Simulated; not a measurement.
# CrSe2: the cost of one run

Program: an electronic-structure code. Level of theory: DFT PBE+U (U_eff = 2 eV on Cr d), plane waves, PAW. These are calculated values, not measurements.

**1. The system as given**

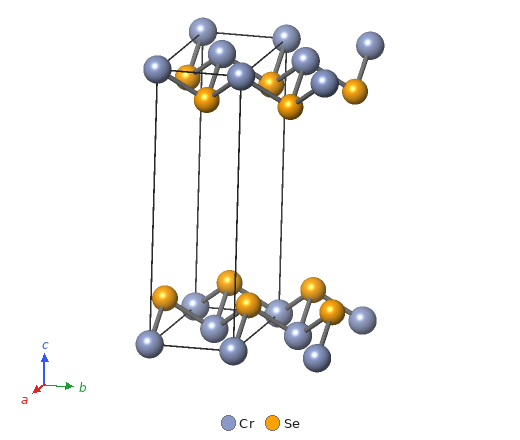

The starting structure, seen slightly off an axis (chromium light blue, selenium orange). 1×2×1 cells are drawn. Atoms on the faces are drawn again on the opposite ones. The cell drawn here is the conventional one.

As a file:

```cif
data_structure
_symmetry_space_group_name_H-M 'P 1'
_symmetry_Int_Tables_number 1
_cell_length_a 3.5733
_cell_length_b 3.5733
_cell_length_c 11.4720
_cell_angle_alpha 94.504
_cell_angle_beta 94.504
_cell_angle_gamma 60.594
_cell_volume 127.08
loop_
_atom_site_label
_atom_site_type_symbol
_atom_site_fract_x
_atom_site_fract_y
_atom_site_fract_z
_atom_site_occupancy
Cr1 Cr 0.00000 0.00000 0.00000 1
Se1 Se 0.31420 0.31420 0.87600 1
Se2 Se 0.68580 0.68580 0.12400 1
```

Magnetic order typed: ferromagnetic.

An earlier series on this cell reached its lowest free state from «random orbitals: single harmonics, first filling», perhaps among other starts.

**2. Random orbitals: single harmonics, second filling**

Contents of input.yaml:

```yaml
crystal:
  lattice:
    - [3.08524963, -1.80264978, 0.0]
    - [3.08524963, 1.80264978, 0.0]
    - [-1.04332988, 0.0, 11.42445864]
  atoms:
    - { symbol: Cr, position: [0.0, 0.0, 0.0], spin: 0.3 }
    - { symbol: Se, position: [0.3142, 0.3142, 0.876] }
    - { symbol: Se, position: [0.6858, 0.6858, 0.124] }
basis:
  ecutwfc: 420
  ecutrho_ratio: 4
kpoints:
  mp_grid: { grid: [6, 6, 2] }
hamiltonian:
  xc: pbe
  hubbard:
    sites:
      - { site: 0, l: d, u_eff: 2.0, starting_ns: [{ spin: up, occupation_matrix: s0up }, { spin: down, occupation_matrix: s0down }] }
    occupation_matrices:
      s0up:
        matrix:
          - [0.02, 0.0, 0.0, 0.0, 0.0]
          - [0.0, 0.97, 0.0, 0.0, 0.0]
          - [0.0, 0.0, 0.02, 0.0, 0.0]
          - [0.0, 0.0, 0.0, 0.02, 0.0]
          - [0.0, 0.0, 0.0, 0.0, 0.02]
      s0down:
        matrix:
          - [0.97, 0.0, 0.0, 0.0, 0.0]
          - [0.0, 0.02, 0.0, 0.0, 0.0]
          - [0.0, 0.0, 0.02, 0.0, 0.0]
          - [0.0, 0.0, 0.0, 0.02, 0.0]
          - [0.0, 0.0, 0.0, 0.0, 0.02]
    ns_hold: { iters: 5 }
scf:
  occupations: { method: gaussian, width: 0.05 }
  lower_state_search: "off"
  max_iter: 150
output:
  forces: true
  stress: true
  eigenvalues: true
  populations: true
  hubbard: { sites: [{ site: 0, l: d }] }
magnetization:
  spin_polarized: true
```

The typed matrices put 0.97 on the chosen orbitals and 0.02 on the others, and are held for 5 cycles.

Run with:

```console
$ dft run input.yaml --threads 2 --pin off --max-ram 3072MiB --backend cpu --events-out ev --progress --plain --runs-dir out
```

What time and memory should one allow on 2 threads of AMD EPYC 9R45 (Zen 5), shared host?

About 17 s, with a peak of 0.78 GiB.
